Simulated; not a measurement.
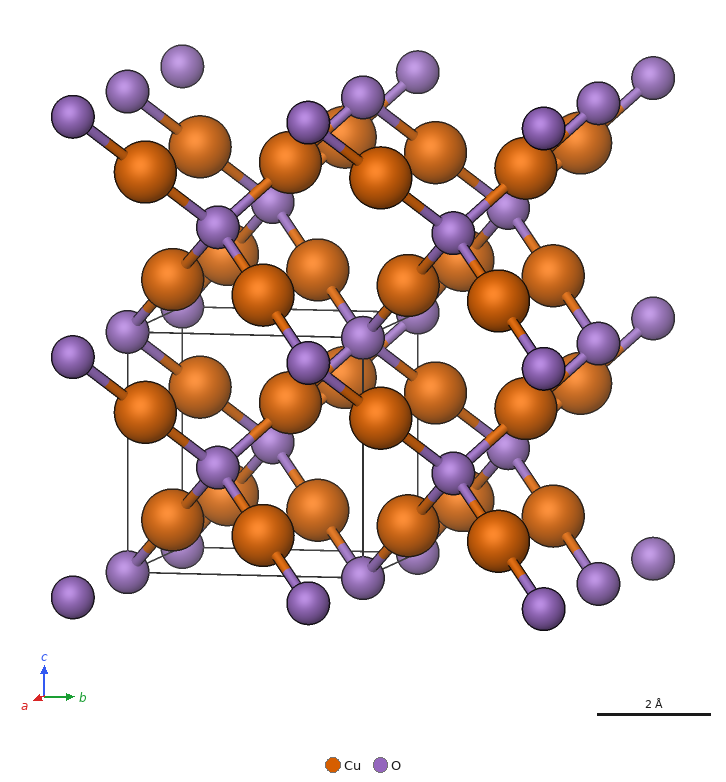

**Figure 1.** The input geometry (ball-and-stick view of the cell of the calculation, repeated 2 × 2 × 2, seen slightly off an axis). Near neighbours in the crystal (not all of them lie inside the picture): Cu has 2 O at 1.86 Å; O has 4 Cu at 1.86 Å.

## Geometry relaxation, with input and output: Cu2O

Cu2O (Pn-3m, 6 atoms in the cell), computed with DFT, PBE, plane waves, PAW, no spin polarisation.

The structure derives from an entry of the Crystallography Open Database.

**Input file**
```yaml
crystal:
  lattice:
    - [4.2997708696, 0.0, 0.0]
    - [0.0, 4.2997708696, 0.0]
    - [0.0, 0.0, 4.2997708696]
  atoms:
    - { symbol: Cu, position: [0.25, 0.25, 0.25] }
    - { symbol: Cu, position: [0.25, 0.75, 0.75] }
    - { symbol: Cu, position: [0.75, 0.75, 0.25] }
    - { symbol: Cu, position: [0.75, 0.25, 0.75] }
    - { symbol: O, position: [0.0, 0.0, 0.0] }
    - { symbol: O, position: [0.5, 0.5, 0.5] }
basis:
  ecutwfc: 420
kpoints:
  mp_grid: { grid: [4, 4, 4] }
hamiltonian:
  xc: pbe
scf:
  occupations: { method: fixed }
output:
  forces: true
  stress: true
  eigenvalues: true
  write_density: true
  write_potential: true
  elf: true
  volumetric_format: npy
relax:
  adjacent_minimum: "off"
  f_tol: 0.001
  max_steps: 60
  cell: { stress_tol: 0.01 }
```

Launched with:
```bash
dft run input.yaml --threads 1 --pin off --max-ram 2560MiB --backend cpu --events-out ev --progress --plain --runs-dir out
```

**Output**
```
Engine: dft, x86_64-unknown-linux-gnu
Pseudopotentials: kind: paw
Pseudopotential: Cu, paw, valence charge 19, recommended cutoff 420 eV (normal), Cu.paw
Pseudopotential: O, paw, valence charge 6, recommended cutoff 420 eV (normal), O.paw
Functional definition: PBE
  parameter kappa = 0.804
  parameter beta = 0.06672455060314922
  exchange = pbe_x(kappa = kappa, mu = beta*pi^2/3)
  correlation = pbe_c(beta = beta)
Crystal: 6 atoms, lattice volume = 79.494 Å³
Basis set: ecut = 420 eV, 1551 PW (Γ), exchange–correlation on 60×60×60 points (8 copies of the dense FFT grid, shifted against one another)
Bands: 53, of which v1, the nominal top of the filled ones, is band 44 counted from 1 (43 counted from 0)
Symmetry: 48 space group operations
Space group: Pn-3m (ITA 224), of the structure as read, at distance tolerance 4.3e-5 Å
k-points: 10 of 64
Non-local potential: Cu, projectors of the file, l = 0: 3, l = 1: 2, l = 2: 3, l = 3: 1
Non-local potential: O, projectors of the file, l = 0: 2, l = 1: 2, l = 2: 1
PAW form: soft (Blöchl's): semilocal exchange-correlation on the pseudo side does not see the compensation charge
PAW one-centre angular grid: Cu, 590 points (default); XC on 64 Gauss nodes
PAW one-centre angular grid: O, 110 points (default); XC on 64 Gauss nodes
Initial density: superposition of atomic densities (neutral atoms: chi_scale 0, normalization atom), corrected by the library's trained network
Initial wavefunctions: pseudopotential atomic-orbital guess
Functional: x = pbe(κ = 0.804, μ = 0.2195149727645171), c = pbe(β = 0.06672455060314922)
SCF iter   1: F=—  HF=-27632.980265 eV  |F-HF|=—  |Δ(HF+E_count)|=         —  Δρ=1.38e-3  dr2=5.47e-4  ethr=1.77e-3  ⟨swp⟩=4.9  Hψ=1772  notcnv=0  defer=57
preconditioner: auto → Resta (q_TF=auto, 2.775 Å⁻¹)  ε∞=11.0  [insulator: Δε(μ)=0.475 eV  Ē_g=9.836 eV  n_scr=26 (ndim 8)  ℏωp=31.2 eV  f_vac=0.024  ε∞_Penn≈11.0]
SCF iter   2: F=—  HF=-27632.980877 eV  |F-HF|=—  |Δ(HF+E_count)|=   6.12e-4  Δρ=5.97e-4  dr2=1.29e-4  ethr=6.21e-7  ⟨swp⟩=2.8  Hψ=1111  notcnv=0  defer=66
SCF iter   3: F=—  HF=-27632.981101 eV  |F-HF|=—  |Δ(HF+E_count)|=   2.23e-4  Δρ=6.57e-4  dr2=1.84e-4  ethr=1.46e-7  ⟨swp⟩=2.0  Hψ=902  notcnv=0  defer=65
SCF iter   4: F=—  HF=-27632.981097 eV  |F-HF|=—  |Δ(HF+E_count)|=   3.95e-6  Δρ=1.46e-4  dr2=1.03e-5  ethr=1.46e-7  ⟨swp⟩=2.0  Hψ=712  notcnv=0  defer=31
SCF iter   5: F=—  HF=-27632.980942 eV  |F-HF|=—  |Δ(HF+E_count)|=   1.55e-4  Δρ=5.56e-5  dr2=3.48e-6  ethr=1.17e-8  ⟨swp⟩=2.0  Hψ=780  notcnv=0  defer=30
SCF iter   6: F=—  HF=-27632.980942 eV  |F-HF|=—  |Δ(HF+E_count)|=   2.80e-7  Δρ=3.67e-5  dr2=8.97e-7  ethr=3.95e-9  ⟨swp⟩=2.1  Hψ=738  notcnv=0  defer=30
SCF iter   7: F=-27632.980942 eV  HF=-27632.980942 eV  |F-HF|=2.14e-8  |Δ(HF+E_count)|=   7.08e-8  Δρ=1.53e-5  dr2=9.13e-8  ethr=1.14e-10  ⟨swp⟩=11.5  Hψ=3757  notcnv=0
SCF 1 converged in 7 iterations: F = -27632.980942 eV  dr2 = 9.13e-8
  greatest PAW one-centre occupation: 1.000 electrons in one spin orbital (limit 2), on the Cu atom at site 3 (counted from 0), in its partial waves of l = 0
relax step   1: F+E_penalty+E_count = -27632.98094231 eV  Δ(F+E_penalty+E_count) = +0.000e0 eV  max|allowed force component| = 4.819e-19 eV/Å  Δτ_max = 0.0000 Å  P = +0.006 GPa  Ω = 79.494 Å³  (7 SCF iters, dr2 threshold 1.00e-7 eV, accepted)
Initial density: handed on by an earlier stage of this run
Initial wavefunctions: pseudopotential atomic-orbital guess (no wavefunctions were taken with the density)
iter 1 solved again at ethr=6.16e-8 eV; its pass at ethr=3.10e-3 eV (dr2=5.42e-5 eV) is discarded
SCF iter   1: F=—  HF=-27632.981102 eV  |F-HF|=—  |Δ(HF+E_count)|=         —  Δρ=1.55e-5  dr2=9.26e-8  ethr=6.16e-8  ⟨swp⟩=3.0  Hψ=2844  notcnv=0  defer=67
preconditioner: auto → Resta (q_TF=auto, 2.775 Å⁻¹)  ε∞=11.0  [insulator: Δε(μ)=0.474 eV  Ē_g=9.839 eV  n_scr=26 (ndim 8)  ℏωp=31.2 eV  f_vac=0.024  ε∞_Penn≈11.0]
SCF iter   2: F=—  HF=-27632.980942 eV  |F-HF|=—  |Δ(HF+E_count)|=   1.59e-4  Δρ=5.87e-6  dr2=1.71e-8  ethr=1.05e-10  ⟨swp⟩=2.0  Hψ=938  notcnv=0  defer=39
SCF iter   3: F=—  HF=-27632.980942 eV  |F-HF|=—  |Δ(HF+E_count)|=   2.47e-8  Δρ=1.15e-5  dr2=5.96e-8  ethr=1.95e-11  ⟨swp⟩=2.0  Hψ=936  notcnv=0  defer=39
SCF iter   4: F=—  HF=-27632.980942 eV  |F-HF|=—  |Δ(HF+E_count)|=   6.69e-9  Δρ=2.56e-6  dr2=3.25e-9  ethr=1.95e-11  ⟨swp⟩=2.0  Hψ=939  notcnv=0  defer=39
SCF iter   5: F=—  HF=-27632.980942 eV  |F-HF|=—  |Δ(HF+E_count)|=  1.96e-10  Δρ=1.03e-6  dr2=5.81e-10  ethr=3.69e-12  ⟨swp⟩=2.0  Hψ=764  notcnv=0  defer=39
SCF iter   6: F=—  HF=-27632.980942 eV  |F-HF|=—  |Δ(HF+E_count)|=  6.69e-10  Δρ=5.51e-7  dr2=2.55e-10  ethr=1.00e-12  ⟨swp⟩=2.0  Hψ=738  notcnv=0  defer=39
SCF iter   7: F=—  HF=-27632.980942 eV  |F-HF|=—  |Δ(HF+E_count)|=  1.24e-10  Δρ=1.08e-7  dr2=5.64e-12  ethr=1.00e-12  ⟨swp⟩=2.0  Hψ=549  notcnv=0  defer=39
SCF iter   8: F=-27632.980942 eV  HF=-27632.980942 eV  |F-HF|=0.00e0  |Δ(HF+E_count)|=  1.46e-11  Δρ=3.09e-8  dr2=3.20e-13  ethr=1.00e-12  ⟨swp⟩=9.9  Hψ=2526  notcnv=0
SCF 2 converged in 8 iterations: F = -27632.980942 eV  dr2 = 3.20e-13
relax step   2: F+E_penalty+E_count = -27632.98094234 eV  Δ(F+E_penalty+E_count) = -2.836e-8 eV  max|allowed force component| = 1.927e-18 eV/Å  Δτ_max = 0.0000 Å  P = +0.006 GPa  Ω = 79.494 Å³  stress off target by 5.55e-3 GPa  SCF on the basis re-selected at this cell (its energy is not comparable with the rows above)  (8 SCF iters)
```

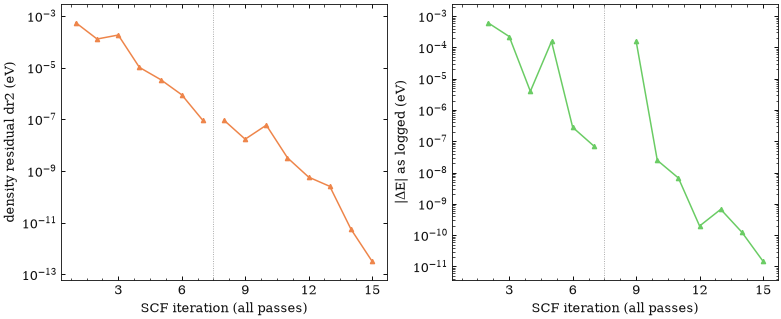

**Figure 2.** Convergence of the self-consistent field: density residual dr2 and size of the energy change against the SCF iteration. The dotted lines part the SCF passes of the relaxation: geometry steps, rejected trials and re-solves on a re-selected basis. The passes take 7 and 8 iterations.

```
basis re-selected at this cell: Δ(F+E_penalty+E_count) = -2.836e-8 eV, ΔP = -0.000 GPa vs the last step (what re-selecting the basis moved, of the pressure what is left beyond the Pulay correction that the steps carried, after the strain that the cell walked since its last selection, with what the two solves' SCF thresholds leave and, on support functions, any second-order correction that the steps lacked; it is no measure of the basis error at this ecutwfc). This SCF's stress stands 5.55e-3 GPa from its target on what of the cell is left free (relax.cell.stress_tol is 1.00e-2 GPa) and its largest allowed force component is 1.93e-18 eV/Å (relax.f_tol is 1.00e-3 eV/Å): within both
SCF converged after 8 iterations
Free energy (F): -27632.980942 eV
Harris-Foulkes:  -27632.980942 eV  (|F-HF|=0.00e0)
Internal energy: -27632.980942 eV  (E = F + TS)
E sigma→0 (E₀):  -27632.980942 eV
Fermi energy:    10.523759 eV
--- Per-component energies (eV) ---
  E_band       = -1862.642955
  E_kinetic    = 1543.099947
  E_local      = -19934.279920  (includes V_loc(G=0)·N_el)
  E_nonlocal   = 1677.503795
  E_hartree    = 8698.395108
  E_xc         = -497.763505
  E_vxc        = -639.778225  (∫ρ·V_xc dr)
  E_paw        = -6982.991933  (= ΣΔE_a)
  E_vpaw       = -1905.984398  (= ΣTr[D̂ρ^β])
  E_aug_tail   = 0.005548  (compensation charges beyond the density's cutoff)
  E_ewald      = -12136.949982
  E_smearing   = -0.000000  (= −TS)
  E_closure    = 0.000000  (closes the sum)
  Σ components = -27632.980942   (vs F -27632.980942, Δ=0.00e0)
--- Forces (eV/Å), atoms counted from 1 ---
  atom   1  Cu     0.00000000    -0.00000000     0.00000000
  atom   2  Cu     0.00000000     0.00000000     0.00000000
  atom   3  Cu     0.00000000    -0.00000000    -0.00000000
  atom   4  Cu     0.00000000     0.00000000     0.00000000
  atom   5  O      0.00000000    -0.00000000    -0.00000000
  atom   6  O      0.00000000    -0.00000000     0.00000000
  max |Σ_I F_I| component: 2.31e-18 eV/Å
--- Stress (GPa, compression-positive) ---
        0.005546       0.000000       0.000000
        0.000000       0.005546       0.000000
        0.000000       0.000000       0.005546
  P = ⅓ Tr σ = 0.0055 GPa (0.055 kbar)
--- Band table (eV; the first three rows and the last of 10) ---
  k-point 0: bands = ["-101.4507", "-101.4494", "-101.4494", "-101.4494", "-59.0006", "-58.9882", "-58.9882", "-58.9882", "-58.7742", "-58.7742", "-58.7675", "-58.7675", "-58.7675", "-58.7645", "-58.7645", "-58.7645", "-9.4543", "-8.7570", "3.4682", "3.4682", "3.4682", "5.7954", "5.8282", "5.8282", "5.8282", "7.6332", "7.6332", "7.7556", "7.7556", "7.7556", "8.5975", "8.5975", "8.7054", "8.7054", "8.7054", "8.8412", "8.8412", "8.8412", "9.0312", "9.0312", "9.0312", "10.5238", "10.5238", "10.5238", "10.9974", "11.8267", "11.8267", "18.2644", "18.2644", "18.2644", "19.7094", "19.7094", "19.7094"]
  k-point 1: bands = ["-101.4505", "-101.4496", "-101.4494", "-101.4494", "-58.9988", "-58.9900", "-58.9882", "-58.9882", "-58.7732", "-58.7728", "-58.7685", "-58.7672", "-58.7672", "-58.7660", "-58.7649", "-58.7649", "-9.3506", "-8.8569", "3.6176", "3.6849", "3.6849", "4.9318", "5.3425", "5.3425", "6.4627", "7.7377", "7.7399", "7.9161", "8.0942", "8.0942", "8.5722", "8.5783", "8.5980", "8.6384", "8.7340", "8.7340", "8.8522", "8.9503", "8.9503", "9.0376", "9.0376", "9.2305", "10.3806", "10.3806", "11.5189", "12.7129", "13.0936", "17.4462", "17.7366", "18.0135", "18.0135", "18.7345", "18.7345"]
  k-point 2: bands = ["-101.4500", "-101.4500", "-101.4494", "-101.4494", "-58.9944", "-58.9944", "-58.9881", "-58.9881", "-58.7709", "-58.7709", "-58.7694", "-58.7694", "-58.7668", "-58.7668", "-58.7653", "-58.7653", "-9.1019", "-9.1019", "4.0597", "4.0597", "4.1048", "4.1048", "4.7735", "4.7735", "7.2400", "7.2400", "8.0720", "8.0720", "8.2552", "8.2552", "8.4442", "8.4442", "8.5786", "8.5786", "8.5815", "8.5815", "8.7390", "8.7390", "8.9190", "8.9190", "9.3744", "9.3744", "10.1465", "10.1465", "12.7101", "12.7101", "14.7434", "14.7434", "17.7576", "17.7576", "18.1311", "18.1311", "19.6584"]
  k-point 9: bands = ["-101.4498", "-101.4497", "-101.4497", "-101.4497", "-59.0011", "-58.9881", "-58.9881", "-58.9881", "-58.7736", "-58.7736", "-58.7736", "-58.7649", "-58.7649", "-58.7647", "-58.7647", "-58.7647", "-9.2865", "-8.8294", "3.5559", "3.5559", "3.5559", "4.9804", "4.9804", "4.9804", "7.4225", "7.4225", "7.4225", "8.1125", "8.1125", "8.3318", "8.3318", "8.3318", "8.6643", "8.6643", "8.6643", "8.8525", "8.8525", "8.8525", "8.9799", "8.9799", "9.5650", "9.9770", "9.9770", "9.9770", "12.9874", "12.9874", "12.9874", "15.2989", "15.2989", "15.2989", "17.5123", "17.9086", "24.2100"]
--- Relaxed structure (1 steps of the walk, 1 accepted, 1 SCFs on fresh bases) ---
  F+E_penalty+E_count = -27632.98094234 eV   max|allowed force component| = 1.927e-18 eV/Å   (the final SCF, on the basis selected at the relaxed cell)
  cell:  # Å, volume = 79.4943 Å³
    - [4.2997708696, 0.0, 0.0]
    - [0.0, 4.2997708696, 0.0]
    - [0.0, 0.0, 4.2997708696]
  atoms:
    - { symbol: Cu, position: [0.24999999999999997, 0.24999999999999997, 0.24999999999999997] }
    - { symbol: Cu, position: [0.24999999999999997, 0.75, 0.75] }
    - { symbol: Cu, position: [0.75, 0.75, 0.24999999999999997] }
    - { symbol: Cu, position: [0.75, 0.24999999999999997, 0.75] }
    - { symbol: O, position: [0.0, 0.0, 0.0] }
    - { symbol: O, position: [0.49999999999999994, 0.49999999999999994, 0.49999999999999994] }
```

**Trajectory as extended XYZ (Å, eV, eV/Å), 2 frames, from step=1 to step=2**
```
6
Lattice="4.2998 0.0000 0.0000 0.0000 4.2998 0.0000 0.0000 0.0000 4.2998" Properties=species:S:1:pos:R:3:forces:R:3 step=1 energy=-27632.98094 pressure_GPa=0.01
Cu    1.0749    1.0749    1.0749    0.0000   0.0000   0.0000
Cu    1.0749    3.2248    3.2248    0.0000   0.0000   0.0000
Cu    3.2248    3.2248    1.0749    0.0000   0.0000   0.0000
Cu    3.2248    1.0749    3.2248    0.0000   0.0000   0.0000
O     0.0000    0.0000    0.0000    0.0000   0.0000   0.0000
O     2.1499    2.1499    2.1499    0.0000   0.0000   0.0000
6
Lattice="4.2998 0.0000 0.0000 0.0000 4.2998 0.0000 0.0000 0.0000 4.2998" Properties=species:S:1:pos:R:3:forces:R:3 step=2 energy=-27632.98094 pressure_GPa=0.01
Cu    1.0749    1.0749    1.0749    0.0000   0.0000   0.0000
Cu    1.0749    3.2248    3.2248    0.0000   0.0000   0.0000
Cu    3.2248    3.2248    1.0749    0.0000   0.0000   0.0000
Cu    3.2248    1.0749    3.2248    0.0000   0.0000   0.0000
O     0.0000    0.0000    0.0000    0.0000   0.0000   0.0000
O     2.1499    2.1499    2.1499    0.0000   0.0000   0.0000
```

**Key numbers**

```tsv
quantity	value
outcome	converged
space group (tolerance 0.01 Å)	Pn-3m (224)
electrons treated	88
free energy	−27632.9809 eV
Fermi energy	10.524 eV
gap on the k-point mesh	0.47 eV
pressure	0.01 GPa
final volume	79.49 Å³
largest force (length of the vector) at the end	under 0.001 eV/Å
final cell	a = 4.300 Å, b = 4.300 Å, c = 4.300 Å, α = 90.00°, β = 90.00°, γ = 90.00°
hardware	1 thread of Intel Xeon (Sapphire Rapids), 192 GiB of memory available, shared host
wall time	7 s
peak memory	0.4 GiB
```

**Remarks**

Settings noted for this run: cell and atoms relaxed tightly for response. These settings are looser than, or depart from, a standard set-up, so the numbers are not reference values for this system.
